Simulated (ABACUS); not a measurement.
**Energy of BP along an even scaling of the cell**

System: BP (F-43m, 2 atoms in the cell).
Method: Kohn-Sham DFT of a periodic cell, PBE, PseudoDojo NC SR 0.4.1 PBE standard, no spin polarisation (ABACUS 3.10.1).

The 7 runs differ only in the geometry, by an even scaling of the cell at fixed fractional positions. The structure derives from an entry of the Crystallography Open Database.

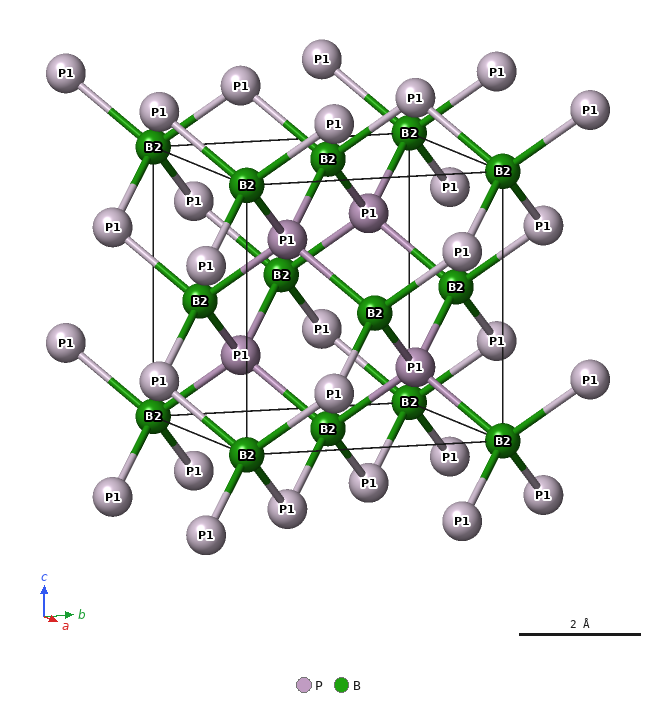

Figure 1. The structure of run 4 (ball-and-stick view of the cell 4 times as large as that of the calculation, set on its symmetry axes, seen slightly off an axis; neighbours outside the cell are drawn fainter; atoms are numbered from 1 in the order of the input).

### Input of run 4
```
INPUT_PARAMETERS
suffix              BP
calculation         scf
basis_type          pw
pseudo_dir          ./
symmetry            1
dft_functional      pbe
ecutwfc             76
pseudo_rcut         10
nspin               1
nbands              8
ks_solver           dav
smearing_method     fd
smearing_sigma      0.00367493
scf_thr             1e-08
scf_nmax            100
mixing_type         broyden
mixing_beta         0.7
cal_force           1
cal_stress          1
kpar                4
```

### File STRU of run 4
```
ATOMIC_SPECIES
P 30.9738 P.upf
B 10.8100 B.upf

LATTICE_CONSTANT
1.8897261246

LATTICE_VECTORS
0.0000000000 2.2690000000 2.2690000000
2.2690000000 0.0000000000 2.2690000000
2.2690000000 2.2690000000 0.0000000000

ATOMIC_POSITIONS
Direct

P
0.0
1
0.7500000000 0.7500000000 0.7500000000 1 1 1

B
0.0
1
0.0000000000 0.0000000000 0.0000000000 1 1 1
```

### File KPT of run 4
```
K_POINTS
0
Gamma
10 10 10 0 0 0
```

Command:
```bash
OMP_NUM_THREADS=1 mpirun -np 4 abacus > log
```

Run 5 differs from it as follows:
```diff
-0.0000000000 2.2690000000 2.2690000000
-2.2690000000 0.0000000000 2.2690000000
-2.2690000000 2.2690000000 0.0000000000
+0.0000000000 2.2840269280 2.2840269280
+2.2840269280 0.0000000000 2.2840269280
+2.2840269280 2.2840269280 0.0000000000
```

### Results, with one run withheld

```csv
run,volume per atom (Å³),"free energy per atom, from the lowest run given (meV)",pressure (GPa),gap on the mesh (eV)
1,10.981,28.32,12.45,1.17
2,11.214,13.22,8.26,1.20
3,11.448,3.96,4.45,1.22
4,11.682,0.00,0.99,1.25
5,11.915,?,?,?
6,12.149,6.10,−5.02,1.30
7,12.383,15.32,−7.62,1.33
```

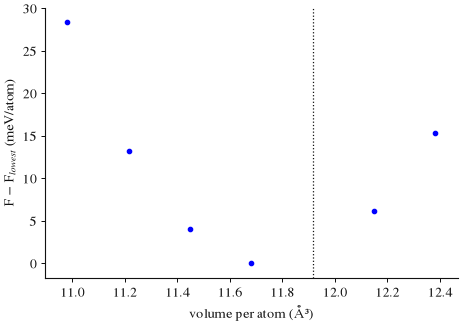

Figure 2. Free energy per atom of the runs given; the dotted line marks run 5.

Fit the runs given and predict run 5.

A cubic polynomial in V^(−2/3) (the Birch–Murnaghan form), fitted to the 6 runs given, misses them by at most 0.01 meV per atom. With x = V^(−2/3) − 0.19486 Å⁻², it reads F = 0.49205 + 1007.3 x + 3.5489e+05 x² − 70058 x³ (meV per atom). At run 5 it gives 0.86 meV per atom, and the run itself gives 0.86. The slope of the fit gives a pressure −dF/dV of −2.14 GPa there, and the run prints −2.16 GPa. The fit has its minimum at 11.754 Å³ per atom, where V d²F/dV² gives 161 GPa: the bulk modulus at this level, since symmetry fixes the shape and the positions. The gap on the mesh goes, without turning, from 1.17 eV in run 1 to 1.33 eV in run 7; run 5 has 1.28 eV. These are gaps of this functional on this mesh, which can miss the band edges; they aren't the measured gap.

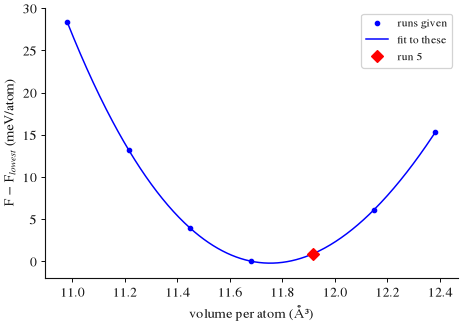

Figure 3. The fit and the withheld run.

### Some lines of the output (run 5)
```
[...]
                          Volume (Bohr^3) = 160.816
                             Volume (A^3) = 23.8305
 E_Fermi        0.6582686274         8.9562041479
 E_Fermi        0.6977205149         9.4929746138
 E_Fermi        0.7001485314         9.5260094735
 E_Fermi        0.7047779658         9.5889961603
 E_Fermi        0.7049697988         9.5916061820
 E_Fermi        0.7051199757         9.5936494431
 E_KS(sigma->0) -19.7936095321       -269.3058736235
 E_Fermi        0.7051212816         9.5936672112
 final etot is -269.30587364 eV
 EFERMI = 9.5936672112 eV
 TOTAL-PRESSURE: -21.613289 KBAR
 !FINAL_ETOT_IS -269.3058736411048244 eV
```

Run times: 7 timed runs behind this (PBE equation of state; inputs of 2 atoms) took 2.3 to 2.5 s of wall time each (median 2.4 s), on 4 MPI ranks of Intel Xeon 6975P-C (Granite Rapids). The hosts were shared, so the times are rough.
